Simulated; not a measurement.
## WO3: geometry relaxation (part 2 of 2)

WO3 (8 atoms in the cell); DFT PBEsol, scalar-relativistic, plane waves, PAW, no spin polarisation; cutoff 420 eV, 4×4×6 k-mesh, Gaussian smearing of 0.1 eV. The structure derives from an entry of the Crystallography Open Database.

Geometry of the input (Å; fractional positions):
```
5.3031  0.0000  0.0000
0.0000  5.3031  0.0000
0.0000  0.0000  3.9348
W  0.5000  0.0000  0.9336
W  0.0000  0.5000  0.0664
O  0.2500  0.7500  0.0000
O  0.7500  0.7500  0.0000
O  0.7500  0.2500  0.0000
O  0.2500  0.2500  0.0000
O  0.5000  0.0000  0.4940
O  0.0000  0.5000  0.5060
```

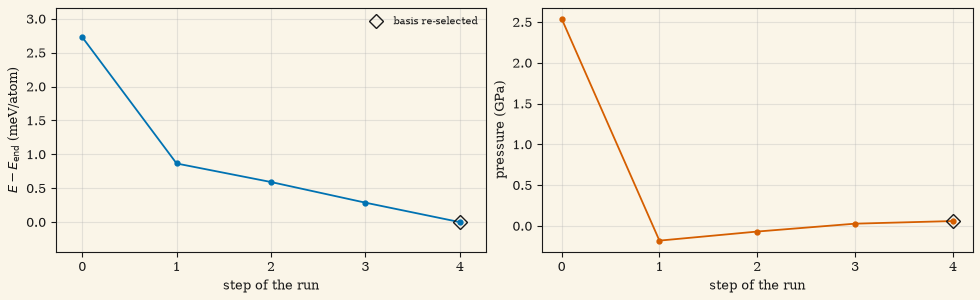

**Figure 1.** Progress of the relaxation, step by step (the first geometry is step 0 here and step 1 in the log).

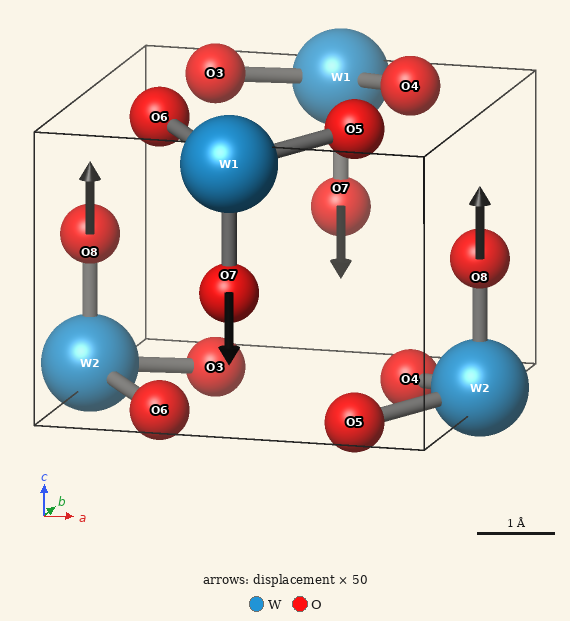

**Figure 2.** The starting structure with the displacements as black arrows, magnified 50 times (ball-and-stick view of the cell of the calculation, seen slightly off an axis). The largest moves relative to the cell, 0.020 Å, are those of O7 and O8. By element the largest moves are O 0.020 Å, W 0.001 Å. The volume changes by +0.4 %, with a = b 5.303 → 5.310 Å (+0.1 %), c 3.935 → 3.941 Å (+0.2 %). Among the contacts that change: W1–O7 1.730 → 1.753 Å. The space group stays P4/nmm (No. 129). After 3 geometry steps the energy has fallen by 2.4 meV per atom. The largest force component goes from 0.89 to 0.016 eV/Å. The pressure goes from 2.54 to 0.06 GPa. A last SCF at the same geometry on a re-selected plane-wave basis shifts the energy by −0.3 meV per atom. (Atoms are counted from 1 in the order of the input.)

```
basis re-selected at this cell: Δ(F+E_penalty+E_count) = -2.295e-3 eV, ΔP = +0.032 GPa vs the last step (what re-selecting the basis moved, of the pressure what is left beyond the Pulay correction that the steps carried, after the strain that the cell walked since its last selection, with what the two solves' SCF thresholds leave and, on support functions, any second-order correction that the steps lacked; it is no measure of the basis error at this ecutwfc). This SCF's stress stands 2.24e-1 GPa from its target on what of the cell is left free (relax.cell.stress_tol is 5.00e-1 GPa) and its largest allowed force component is 1.60e-2 eV/Å (relax.f_tol is 5.00e-2 eV/Å): within both
SCF converged after 5 iterations
Free energy (F): -23880.424887 eV
Harris-Foulkes:  -23880.424887 eV  (|F-HF|=3.43e-8)
Internal energy: -23880.424884 eV  (E = F + TS)
E sigma→0 (E₀):  -23880.424886 eV
Entropy (-TS):   -0.000002 eV (-0.000 meV/atom)
Fermi energy:    6.287303 eV
--- Per-component energies (eV) ---
  E_band       = -709.860439
  E_kinetic    = 1937.411504
  E_local      = -5460.966421  (includes V_loc(G=0)·N_el)
  E_nonlocal   = 290.442171
  E_hartree    = 2008.339096
  E_xc         = -960.080923
  E_vxc        = -1027.871535  (∫ρ·V_xc dr)
  E_paw        = -17784.231596  (= ΣΔE_a)
  E_vpaw       = -465.566876  (= ΣTr[D̂ρ^β])
  E_aug_tail   = 0.014761  (compensation charges beyond the density's cutoff)
  E_ewald      = -3912.008788
  E_core_change = 0.655312  (= ΣΔE_core)
  E_smearing   = -0.000002  (= −TS)
  E_closure    = 0.000000  (closes the sum)
  Σ components = -23880.424887   (vs F -23880.424887, Δ=0.00e0)
--- Forces (eV/Å), atoms counted from 1 ---
  atom   1  W      0.00000000     0.00000000     0.01599064
  atom   2  W      0.00000000     0.00000000    -0.01599064
  atom   3  O     -0.00000000    -0.00000000     0.00000000
  atom   4  O     -0.00000000    -0.00000000     0.00000000
  atom   5  O     -0.00000000    -0.00000000     0.00000000
  atom   6  O      0.00000000    -0.00000000     0.00000000
  atom   7  O      0.00000000     0.00000000     0.01289525
  atom   8  O      0.00000000     0.00000000    -0.01289525
  max |Σ_I F_I| component: 1.39e-28 eV/Å
--- Stress (GPa, compression-positive) ---
        0.202186       0.000000       0.000000
        0.000000       0.202186       0.000000
        0.000000       0.000000      -0.223678
  P = ⅓ Tr σ = 0.0602 GPa (0.602 kbar)
--- Band table (eV; the first three rows and the last of 24) ---
  k-point 0: bands = ["-68.6549", "-68.6544", "-33.0126", "-33.0080", "-32.9798", "-32.9798", "-32.9068", "-32.9068", "-12.4473", "-11.6533", "-11.6186", "-11.4578", "-10.3986", "-10.3986", "-1.2063", "-0.9031", "0.3120", "1.8969", "1.8969", "2.7083", "3.0706", "3.0706", "3.2798", "3.2798", "3.4600", "4.3993", "4.3993", "4.5133", "4.7667", "4.8543", "4.8543", "5.9992", "6.5646", "7.4845", "7.4845", "10.8855", "10.9309", "10.9309", "11.4338", "11.5562"]
  k-point 1: bands = ["-68.6549", "-68.6544", "-33.0244", "-33.0196", "-32.9792", "-32.9792", "-32.9063", "-32.9063", "-12.3611", "-11.6147", "-11.4126", "-11.2997", "-10.3940", "-10.3940", "-1.2056", "-0.9029", "0.3323", "1.3527", "1.3527", "1.7740", "2.3250", "2.9646", "2.9646", "3.3661", "3.3661", "4.1424", "4.6767", "4.6767", "4.7085", "4.8556", "4.8556", "6.0015", "6.5686", "8.1437", "8.1437", "11.0428", "11.0428", "11.4322", "11.5559", "11.9838"]
  k-point 2: bands = ["-68.6548", "-68.6543", "-33.0478", "-33.0426", "-32.9778", "-32.9778", "-32.9052", "-32.9052", "-12.2387", "-11.6067", "-10.8984", "-10.8515", "-10.3846", "-10.3846", "-1.2050", "-0.9087", "0.1041", "0.3729", "0.4073", "0.6894", "0.6894", "2.6511", "2.6511", "3.2435", "3.2435", "3.8032", "4.5949", "4.8451", "4.8451", "5.4039", "5.4039", "6.0046", "6.5760", "9.3002", "9.3002", "11.3761", "11.3761", "11.4283", "11.5545", "13.2263"]
  k-point 23: bands = ["-68.6545", "-68.6545", "-33.0566", "-33.0566", "-32.9816", "-32.9816", "-32.9006", "-32.9006", "-11.8745", "-11.8745", "-10.5846", "-10.5846", "-10.4217", "-10.4217", "-1.0801", "-1.0801", "-0.5634", "-0.5634", "0.3770", "0.3770", "2.3801", "2.3801", "2.5114", "2.5114", "3.6230", "3.6230", "3.9752", "3.9752", "4.1526", "4.1526", "5.6836", "5.6836", "9.8726", "9.8726", "10.0734", "10.0734", "11.6120", "11.6120", "12.8417", "12.8417"]
--- Relaxed structure (4 steps of the walk, 4 accepted, 1 SCFs on fresh bases) ---
  F+E_penalty+E_count = -23880.42488666 eV   max|allowed force component| = 1.599e-2 eV/Å   (the final SCF, on the basis selected at the relaxed cell)
  cell:  # Å, volume = 111.1185 Å³
    - [5.309964672945665, 5.31842303709994e-35, 0.0]
    - [5.31842303709994e-35, 5.309964672945665, 0.0]
    - [0.0, 0.0, 3.940968127770488]
  atoms:
    - { symbol: W, position: [0.5, 4.9031571122950604e-36, 0.9339753011994922] }
    - { symbol: W, position: [1.551631997561728e-35, 0.5, 0.06602469880050767] }
    - { symbol: O, position: [0.25, 0.7500000000000001, 0.0] }
    - { symbol: O, position: [0.7500000000000001, 0.7500000000000001, 0.0] }
    - { symbol: O, position: [0.7500000000000001, 0.25, 0.0] }
    - { symbol: O, position: [0.25, 0.25, 0.0] }
    - { symbol: O, position: [0.5, -1.835358991401587e-36, 0.4890469679898499] }
    - { symbol: O, position: [2.2042040833934034e-35, 0.5, 0.51095303201015] }
```

Trajectory as extended XYZ (Å, eV, eV/Å), 5 frames, from step=1 to step=5
```
8
Lattice="5.3031 0.0000 0.0000 0.0000 5.3031 0.0000 0.0000 0.0000 3.9348" Properties=species:S:1:pos:R:3:forces:R:3 step=1 energy=-23880.40304 pressure_GPa=2.54
W     2.6515    0.0000    3.6735    0.0000   0.0000   0.7174
W     0.0000    2.6515    0.2613    0.0000   0.0000  -0.7174
O     1.3258    3.9773    0.0000    0.0000   0.0000   0.0000
O     3.9773    3.9773    0.0000    0.0000   0.0000   0.0000
O     3.9773    1.3258    0.0000    0.0000   0.0000   0.0000
O     1.3258    1.3258    0.0000    0.0000   0.0000   0.0000
O     2.6515    0.0000    1.9438    0.0000   0.0000  -0.8895
O     0.0000    2.6515    1.9910    0.0000   0.0000   0.8895
8
Lattice="5.3107 0.0000 0.0000 0.0000 5.3107 0.0000 0.0000 0.0000 3.9541" Properties=species:S:1:pos:R:3:forces:R:3 step=2 energy=-23880.41797 pressure_GPa=-0.18
W     2.6554    0.0000    3.6853    0.0000   0.0000   0.2308
W     0.0000    2.6554    0.2688    0.0000   0.0000  -0.2308
O     1.3277    3.9831    0.0000    0.0000   0.0000   0.0000
O     3.9831    3.9831    0.0000    0.0000   0.0000   0.0000
O     3.9831    1.3277    0.0000    0.0000   0.0000   0.0000
O     1.3277    1.3277    0.0000    0.0000   0.0000   0.0000
O     2.6554    0.0000    1.9394    0.0000   0.0000  -0.1832
O     0.0000    2.6554    2.0146    0.0000   0.0000   0.1832
8
Lattice="5.3086 0.0000 0.0000 0.0000 5.3086 0.0000 0.0000 0.0000 3.9513" Properties=species:S:1:pos:R:3:forces:R:3 step=3 energy=-23880.42015 pressure_GPa=-0.07
W     2.6543    0.0000    3.6847    0.0000   0.0000   0.1220
W     0.0000    2.6543    0.2666    0.0000   0.0000  -0.1220
O     1.3272    3.9815    0.0000    0.0000   0.0000   0.0000
O     3.9815    3.9815    0.0000    0.0000   0.0000   0.0000
O     3.9815    1.3272    0.0000    0.0000   0.0000   0.0000
O     1.3272    1.3272    0.0000    0.0000   0.0000   0.0000
O     2.6543    0.0000    1.9355    0.0000   0.0000  -0.0835
O     0.0000    2.6543    2.0158    0.0000   0.0000   0.0835
8
Lattice="5.3100 0.0000 0.0000 0.0000 5.3100 0.0000 0.0000 0.0000 3.9410" Properties=species:S:1:pos:R:3:forces:R:3 step=4 energy=-23880.42259 pressure_GPa=0.03
W     2.6550    0.0000    3.6808    0.0000   0.0000   0.0160
W     0.0000    2.6550    0.2602    0.0000   0.0000  -0.0160
O     1.3275    3.9825    0.0000    0.0000   0.0000   0.0000
O     3.9825    3.9825    0.0000    0.0000   0.0000   0.0000
O     3.9825    1.3275    0.0000    0.0000   0.0000   0.0000
O     1.3275    1.3275    0.0000    0.0000   0.0000   0.0000
O     2.6550    0.0000    1.9273    0.0000   0.0000   0.0127
O     0.0000    2.6550    2.0137    0.0000   0.0000  -0.0127
8
Lattice="5.3100 0.0000 0.0000 0.0000 5.3100 0.0000 0.0000 0.0000 3.9410" Properties=species:S:1:pos:R:3:forces:R:3 step=5 energy=-23880.42489 pressure_GPa=0.06
W     2.6550    0.0000    3.6808    0.0000   0.0000   0.0160
W     0.0000    2.6550    0.2602    0.0000   0.0000  -0.0160
O     1.3275    3.9825    0.0000    0.0000   0.0000   0.0000
O     3.9825    3.9825    0.0000    0.0000   0.0000   0.0000
O     3.9825    1.3275    0.0000    0.0000   0.0000   0.0000
O     1.3275    1.3275    0.0000    0.0000   0.0000   0.0000
O     2.6550    0.0000    1.9273    0.0000   0.0000   0.0129
O     0.0000    2.6550    2.0137    0.0000   0.0000  -0.0129
```

Time and hardware: the PBEsol cell relaxation behind this (8 atoms in its input) took 31 s of wall time on 4 threads of Intel Xeon at 2.5 GHz (Skylake/Cascade Lake), with a peak memory of 0.5 GiB. The command was `dft run input.yaml --threads 4 --pin off --max-ram 9216MiB --backend cpu --events-out ev --progress --plain --runs-dir out`. The host was shared, and the program was a development build.
